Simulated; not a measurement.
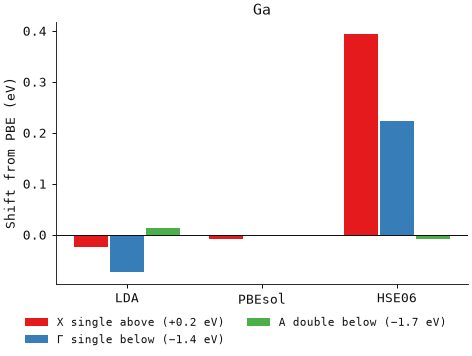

Levels near the Fermi level of Ga, space group P2_1/m, 2 atoms in the cell (a = 2.78 Å, b = 3.28 Å, c = 4.21 Å, α = 90.00°, β = 108.61°, γ = 90.00°), a metal, by four methods on one cell, as shifts from PBE. Each level is counted from the Fermi level of its run and named by k point, degeneracy (spin aside) and side; the legend gives its PBE energy. In reduced coordinates of the cell that was run, X is (−0.5, 0, 0) and A is (−0.5, 0.5, 0).

Question: Which method departs most from PBE, and how?

Answer: HSE06: it moves X single above by +0.39 eV, Γ single below by +0.22 eV and A double below by −0.01 eV. At these levels the other methods stay within 0.07 eV of PBE.

| method | X single above (eV) | Γ single below (eV) | A double below (eV) |
| --- | --- | --- | --- |
| LDA | 0.19 | −1.52 | −1.71 |
| PBE | 0.22 | −1.44 | −1.72 |
| PBEsol | 0.21 | −1.45 | −1.72 |
| HSE06 | 0.61 | −1.22 | −1.73 |

Settings. LDA: built-in PAW, 10×8×7 k mesh, 420 eV cutoff, Fermi-Dirac smearing of 0.05 eV. PBE: built-in PAW, 10×8×7 k mesh, 420 eV cutoff, Fermi-Dirac smearing of 0.05 eV. PBEsol: built-in PAW, 10×8×7 k mesh, 420 eV cutoff, Fermi-Dirac smearing of 0.05 eV. HSE06: built-in PAW, 6×6×4 k mesh, 420 eV cutoff, Fermi-Dirac smearing of 0.05 eV. No run carries moments or holds spin-orbit coupling.

This isn't the form of Ga at room conditions, which is orthorhombic. LDA, PBEsol and HSE06: the PAW data sets were made with another functional. HSE06: the k mesh is coarse, so the values aren't converged, least of all with exact exchange. The meshes or smearings differ, which moves the Fermi levels.

Wall times with 2 atoms in the input: LDA single point, 1.6 s on 2 threads; PBE single point, 2.5 s on 2 threads; PBEsol single point, 3.6 s on one thread; HSE06 single point, 18 s on one NVIDIA H100 GPU, with 2 threads. They ran on 1 to 2 threads of various AMD EPYC, Arm Neoverse and Intel Xeon processors, plus one NVIDIA H100 GPU for one of the runs. This isn't a like-for-like benchmark. The hosts were shared with other jobs. The program was a development build.
